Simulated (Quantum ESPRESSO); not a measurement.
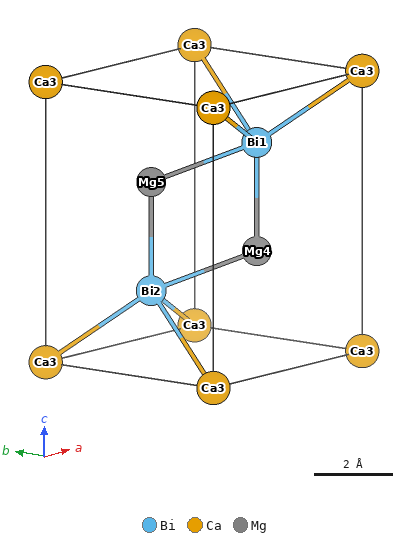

*The structure as given in the input (ball-and-stick view of the cell of the calculation, seen at an oblique angle; atoms are numbered from 1 in the order of the input). An atom can appear more than once, as a periodic image.*

**Run report: CaMg2Bi2, band-structure run (part 1 of 3)**

- system: CaMg2Bi2 (P-3m1, 5 atoms in the cell)
- method: Kohn-Sham DFT of a periodic cell, r2SCAN, SG15 PBE 1.2, no spin polarisation (Quantum ESPRESSO 7.5)

The structure derives from an entry of the Crystallography Open Database.

The program's output
```
This program is part of the open-source Quantum ESPRESSO suite
     for quantum simulation of materials; please cite
         "P. Giannozzi et al., J. Phys.:Condens. Matter 21 395502 (2009);
         "P. Giannozzi et al., J. Phys.:Condens. Matter 29 465901 (2017);
         "P. Giannozzi et al., J. Chem. Phys. 152 154105 (2020);
          URL
     in publications or presentations arising from this work. More details at

     IMPORTANT: XC functional enforced from input :
     Exchange-correlation= R2SCAN
                           (   0   0   0   0   0 497 498)
     Any further DFT definition will be discarded
     Please, verify this is what you really want

     K-points division:     npool     =       2
     Subspace diagonalization in iterative solution of the eigenvalue problem:
     a serial algorithm will be used

     G-vector sticks info
     --------------------
     sticks:   dense  smooth     PW     G-vecs:    dense   smooth      PW
     Sum        1531    1531    451                79403    79403   12695

     Using Slab Decomposition

     bravais-lattice index     =            0
     lattice parameter (alat)  =       8.0000  a.u.
     unit-cell volume          =    1004.1781 (a.u.)^3
     number of atoms/cell      =            5
     number of atomic types    =            3
     number of electrons       =        60.00
     number of Kohn-Sham states=           40
     kinetic-energy cutoff     =      70.0000  Ry
     charge density cutoff     =     280.0000  Ry
     scf convergence threshold =      1.0E-08
     mixing beta               =       0.5000
     number of iterations used =            8  plain     mixing
     Exchange-correlation= R2SCAN
                           (   0   0   0   0   0 497 498)

     celldm(1)=   8.000000  celldm(2)=   0.000000  celldm(3)=   0.000000
     celldm(4)=   0.000000  celldm(5)=   0.000000  celldm(6)=   0.000000

     crystal axes: (cart. coord. in units of alat)
               a(1) = (   1.117301   0.000000   0.000000 )
               a(2) = (  -0.558650   0.967611   0.000000 )
               a(3) = (   0.000000   0.000000   1.814137 )

     reciprocal axes: (cart. coord. in units 2 pi/alat)
               b(1) = (  0.895014  0.516737 -0.000000 )
               b(2) = (  0.000000  1.033474  0.000000 )
               b(3) = (  0.000000 -0.000000  0.551226 )

     PseudoPot. # 1 for Bi read from file:
     Bi_ONCV_PBE-1.2.upf
     Pseudo is Norm-conserving, Zval = 15.0
     Generated using ONCVPSP code by D. R. Hamann
     Using radial grid of  602 points,  8 beta functions with:
                l(1) =   0
                l(2) =   0
                l(3) =   1
                l(4) =   1
                l(5) =   2
                l(6) =   2
                l(7) =   3
                l(8) =   3

     PseudoPot. # 2 for Ca read from file:
     Ca_ONCV_PBE-1.2.upf
     Pseudo is Norm-conserving, Zval = 10.0
     Generated using ONCVPSP code by D. R. Hamann
     Using radial grid of  602 points,  6 beta functions with:
                l(1) =   0
                l(2) =   0
                l(3) =   1
                l(4) =   1
                l(5) =   2
                l(6) =   2

     PseudoPot. # 3 for Mg read from file:
     Mg_ONCV_PBE-1.2.upf
     Pseudo is Norm-conserving, Zval = 10.0
     Generated using ONCVPSP code by D. R. Hamann
     Using radial grid of  602 points,  4 beta functions with:
                l(1) =   0
                l(2) =   0
                l(3) =   1
                l(4) =   1

     atomic species   valence    mass     pseudopotential
     Bi               15.00   208.98040     Bi( 1.00)
     Ca               10.00    40.07800     Ca( 1.00)
     Mg               10.00    24.30500     Mg( 1.00)

     No symmetry found

   Cartesian axes

     site n.     atom                  positions (alat units)
         1        Bi     tau(   1) = (   0.5586503   0.3225369   1.3747531  )
         2        Bi     tau(   2) = (  -0.0000000   0.6450738   0.4393840  )
         3        Ca     tau(   3) = (   0.0000000   0.0000000   0.0000000  )
         4        Mg     tau(   4) = (   0.5586503   0.3225369   0.6714121  )
         5        Mg     tau(   5) = (  -0.0000000   0.6450738   1.1427249  )

     number of k points=    56  Fermi-Dirac smearing, width (Ry)=  0.0037
                       cart. coord. in units 2pi/alat
        k(    1) = (   0.0000000   0.0000000   0.0000000), wk =   0.0185185
        k(    2) = (   0.0000000   0.0000000   0.1837421), wk =   0.0370370
        k(    3) = (   0.0000000   0.1722456   0.0000000), wk =   0.0370370
        k(    4) = (   0.0000000   0.1722456   0.1837421), wk =   0.0370370
        k(    5) = (   0.0000000   0.1722456  -0.1837421), wk =   0.0370370
        k(    6) = (   0.0000000   0.3444912   0.0000000), wk =   0.0370370
        k(    7) = (   0.0000000   0.3444912   0.1837421), wk =   0.0370370
        k(    8) = (   0.0000000   0.3444912  -0.1837421), wk =   0.0370370
        k(    9) = (   0.0000000  -0.5167368   0.0000000), wk =   0.0185185
        k(   10) = (   0.0000000  -0.5167368   0.1837421), wk =   0.0370370
        k(   11) = (   0.1491691   0.0861228   0.0000000), wk =   0.0370370
        k(   12) = (   0.1491691   0.0861228   0.1837421), wk =   0.0370370
        k(   13) = (   0.1491691   0.0861228  -0.1837421), wk =   0.0370370
        k(   14) = (   0.1491691   0.2583684   0.0000000), wk =   0.0370370
        k(   15) = (   0.1491691   0.2583684   0.1837421), wk =   0.0370370
        k(   16) = (   0.1491691   0.2583684  -0.1837421), wk =   0.0370370
        k(   17) = (   0.1491691   0.4306140   0.0000000), wk =   0.0370370
        k(   18) = (   0.1491691   0.4306140   0.1837421), wk =   0.0370370
        k(   19) = (   0.1491691   0.4306140  -0.1837421), wk =   0.0370370
        k(   20) = (   0.1491691  -0.4306140   0.0000000), wk =   0.0370370
        k(   21) = (   0.1491691  -0.4306140   0.1837421), wk =   0.0370370
        k(   22) = (   0.1491691  -0.4306140  -0.1837421), wk =   0.0370370
        k(   23) = (   0.1491691  -0.2583684   0.0000000), wk =   0.0370370
        k(   24) = (   0.1491691  -0.2583684   0.1837421), wk =   0.0370370
        k(   25) = (   0.1491691  -0.2583684  -0.1837421), wk =   0.0370370
        k(   26) = (   0.1491691  -0.0861228   0.0000000), wk =   0.0370370
        k(   27) = (   0.1491691  -0.0861228   0.1837421), wk =   0.0370370
        k(   28) = (   0.1491691  -0.0861228  -0.1837421), wk =   0.0370370
        k(   29) = (   0.2983381   0.1722456   0.0000000), wk =   0.0370370
        k(   30) = (   0.2983381   0.1722456   0.1837421), wk =   0.0370370
        k(   31) = (   0.2983381   0.1722456  -0.1837421), wk =   0.0370370
        k(   32) = (   0.2983381   0.3444912   0.0000000), wk =   0.0370370
        k(   33) = (   0.2983381   0.3444912   0.1837421), wk =   0.0370370
        k(   34) = (   0.2983381   0.3444912  -0.1837421), wk =   0.0370370
        k(   35) = (   0.2983381   0.5167368   0.0000000), wk =   0.0370370
        k(   36) = (   0.2983381   0.5167368   0.1837421), wk =   0.0370370
        k(   37) = (   0.2983381   0.5167368  -0.1837421), wk =   0.0370370
        k(   38) = (   0.2983381  -0.3444912   0.0000000), wk =   0.0370370
        k(   39) = (   0.2983381  -0.3444912   0.1837421), wk =   0.0370370
        k(   40) = (   0.2983381  -0.3444912  -0.1837421), wk =   0.0370370
        k(   41) = (   0.2983381  -0.1722456   0.0000000), wk =   0.0370370
        k(   42) = (   0.2983381  -0.1722456   0.1837421), wk =   0.0370370
        k(   43) = (   0.2983381  -0.1722456  -0.1837421), wk =   0.0370370
        k(   44) = (   0.2983381   0.0000000   0.0000000), wk =   0.0370370
        k(   45) = (   0.2983381   0.0000000   0.1837421), wk =   0.0370370
        k(   46) = (   0.2983381   0.0000000  -0.1837421), wk =   0.0370370
        k(   47) = (  -0.4475072  -0.2583684   0.0000000), wk =   0.0185185
        k(   48) = (  -0.4475072  -0.2583684   0.1837421), wk =   0.0370370
        k(   49) = (  -0.4475072  -0.0861228   0.0000000), wk =   0.0370370
        k(   50) = (  -0.4475072  -0.0861228   0.1837421), wk =   0.0370370
        k(   51) = (  -0.4475072  -0.0861228  -0.1837421), wk =   0.0370370
        k(   52) = (  -0.4475072   0.0861228   0.0000000), wk =   0.0370370
        k(   53) = (  -0.4475072   0.0861228   0.1837421), wk =   0.0370370
        k(   54) = (  -0.4475072   0.0861228  -0.1837421), wk =   0.0370370
        k(   55) = (  -0.4475072  -0.7751051   0.0000000), wk =   0.0185185
        k(   56) = (  -0.4475072  -0.7751051   0.1837421), wk =   0.0370370

     Dense  grid:    79403 G-vectors     FFT dimensions: (  48,  48,  80)

     WARNING: libxc functional with ID  497 depends
      on external parameters: check the user_guide of
      QE if you need to modify them or to check their
      default values.

     WARNING: libxc functional with ID  498 depends
      on external parameters: check the user_guide of
      QE if you need to modify them or to check their
      default values.

     Initial potential from superposition of free atoms

     starting charge      59.5129, renormalised to      60.0000
     Starting wfcs are random

     Self-consistent Calculation

     iteration #  1     ecut=    70.00 Ry     beta= 0.50
     Davidson diagonalization with overlap
     ethr =  1.00E-02,  avg # of iterations = 11.4

     total energy              =    -561.75661604 Ry
     estimated scf accuracy    <      82.59203200 Ry

     iteration #  2     ecut=    70.00 Ry     beta= 0.50
     Davidson diagonalization with overlap
     ethr =  1.00E-02,  avg # of iterations =  1.0

     total energy              =    -561.99545188 Ry
     estimated scf accuracy    <      20.67317144 Ry

     iteration #  3     ecut=    70.00 Ry     beta= 0.50
     Davidson diagonalization with overlap
     ethr =  1.00E-02,  avg # of iterations =  1.0

     total energy              =    -561.89276024 Ry
     estimated scf accuracy    <       0.70359193 Ry

     iteration #  4     ecut=    70.00 Ry     beta= 0.50
     Davidson diagonalization with overlap
     ethr =  1.17E-03,  avg # of iterations =  2.1

     total energy              =    -562.04999360 Ry
     estimated scf accuracy    <       0.07265244 Ry

     iteration #  5     ecut=    70.00 Ry     beta= 0.50
     Davidson diagonalization with overlap
     ethr =  1.21E-04,  avg # of iterations =  2.0

     total energy              =    -562.05744531 Ry
     estimated scf accuracy    <       0.00365471 Ry

     iteration #  6     ecut=    70.00 Ry     beta= 0.50
     Davidson diagonalization with overlap
     ethr =  6.09E-06,  avg # of iterations =  7.0

     total energy              =    -562.05766367 Ry
     estimated scf accuracy    <       0.00043037 Ry

     iteration #  7     ecut=    70.00 Ry     beta= 0.50
     Davidson diagonalization with overlap
     ethr =  7.17E-07,  avg # of iterations =  1.7

     total energy              =    -562.05766834 Ry
     estimated scf accuracy    <       0.00004880 Ry

     iteration #  8     ecut=    70.00 Ry     beta= 0.50
     Davidson diagonalization with overlap
     ethr =  8.13E-08,  avg # of iterations =  2.0

     total energy              =    -562.05767410 Ry
     estimated scf accuracy    <       0.00000244 Ry

     iteration #  9     ecut=    70.00 Ry     beta= 0.50
     Davidson diagonalization with overlap
     ethr =  4.07E-09,  avg # of iterations =  2.3

     total energy              =    -562.05767437 Ry
     estimated scf accuracy    <       0.00000025 Ry

     iteration # 10     ecut=    70.00 Ry     beta= 0.50
     Davidson diagonalization with overlap
     ethr =  4.25E-10,  avg # of iterations =  2.0

     total energy              =    -562.05767439 Ry
     estimated scf accuracy    <       0.00000003 Ry

     iteration # 11     ecut=    70.00 Ry     beta= 0.50
     Davidson diagonalization with overlap
     ethr =  5.65E-11,  avg # of iterations =  2.1

     End of self-consistent calculation

          k = 0.0000 0.0000 0.0000 (  9909 PWs)   bands (ev):

   -71.6528 -71.6521 -36.4130 -36.4130 -36.4127 -36.4093 -36.4093 -36.4089
   -35.6576 -15.6247 -15.6137 -15.6137 -13.5054 -13.5054 -13.4920 -13.4920
   -13.4791 -13.4761 -13.4543 -13.4543 -13.4482 -13.4482  -3.8025  -3.1207
     3.6166   6.7556   6.7556   7.8164   7.8164   7.9326   8.8991   9.4482
    10.6772  10.8934  10.8934  11.4553  11.4553  12.2768  12.2768  13.7470

          k = 0.0000 0.0000 0.1837 (  9908 PWs)   bands (ev):

   -71.6529 -71.6520 -36.4130 -36.4130 -36.4127 -36.4093 -36.4093 -36.4089
   -35.6576 -15.6247 -15.6137 -15.6137 -13.5034 -13.5034 -13.4939 -13.4939
   -13.4786 -13.4767 -13.4541 -13.4541 -13.4486 -13.4486  -3.6550  -3.3139
     4.2337   6.1508   6.9440   6.9440   7.5021   7.5021   9.5242  10.0155
    10.7836  10.7836  11.5580  11.9325  11.9325  12.7030  12.7030  12.8768

          k = 0.0000 0.1722 0.0000 (  9919 PWs)   bands (ev):

   -71.6528 -71.6522 -36.4132 -36.4131 -36.4129 -36.4092 -36.4091 -36.4088
   -35.6575 -15.6249 -15.6166 -15.6146 -13.5036 -13.5030 -13.4956 -13.4915
   -13.4777 -13.4749 -13.4540 -13.4531 -13.4492 -13.4474  -3.6725  -3.0713
     3.8467   5.7557   6.2950   6.5784   7.4836   7.5970   9.9399  10.0669
    10.9114  11.2089  11.3212  11.5749  11.7747  12.3775  13.0669  13.2509

          k = 0.0000 0.1722 0.1837 (  9909 PWs)   bands (ev):

   -71.6528 -71.6521 -36.4132 -36.4131 -36.4129 -36.4092 -36.4091 -36.4088
   -35.6575 -15.6249 -15.6166 -15.6146 -13.5033 -13.5007 -13.4978 -13.4917
   -13.4774 -13.4755 -13.4532 -13.4530 -13.4500 -13.4475  -3.5436  -3.2337
     4.2742   5.5412   6.2046   6.6492   7.0517   7.3765  10.2592  10.4737
    10.7799  11.1834  11.2510  11.4658  11.6955  12.4988  12.8838  13.7071

          k = 0.0000 0.1722-0.1837 (  9909 PWs)   bands (ev):

   -71.6528 -71.6521 -36.4132 -36.4131 -36.4129 -36.4092 -36.4091 -36.4088
   -35.6575 -15.6249 -15.6166 -15.6146 -13.5030 -13.5010 -13.4956 -13.4938
   -13.4771 -13.4758 -13.4540 -13.4523 -13.4490 -13.4484  -3.5387  -3.2397
     4.2858   5.6569   6.0702   6.8823   7.0206   7.0558   9.9212  10.4830
    11.1983  11.2584  11.4020  11.6556  12.2053  12.8931  12.9567  13.1189

          k = 0.0000 0.3445 0.0000 (  9918 PWs)   bands (ev):

   -71.6527 -71.6523 -36.4136 -36.4133 -36.4132 -36.4091 -36.4088 -36.4086
   -35.6572 -15.6254 -15.6221 -15.6164 -13.5034 -13.4994 -13.4978 -13.4909
   -13.4749 -13.4732 -13.4540 -13.4509 -13.4500 -13.4456  -3.3638  -2.9888
     4.3019   4.4860   5.1262   6.2670   6.7933   6.9955   9.4634  10.4283
    11.3004  11.5116  11.7218  12.0886  12.2935  12.8597  12.9831  13.6526

          k = 0.0000 0.3445 0.1837 (  9933 PWs)   bands (ev):
```

Run time: the r2SCAN band structure behind this (5 atoms in its input) needed 20 min of wall time on 2 MPI ranks of Intel Xeon Platinum 8259CL (Skylake/Cascade Lake). The host was shared with other jobs.
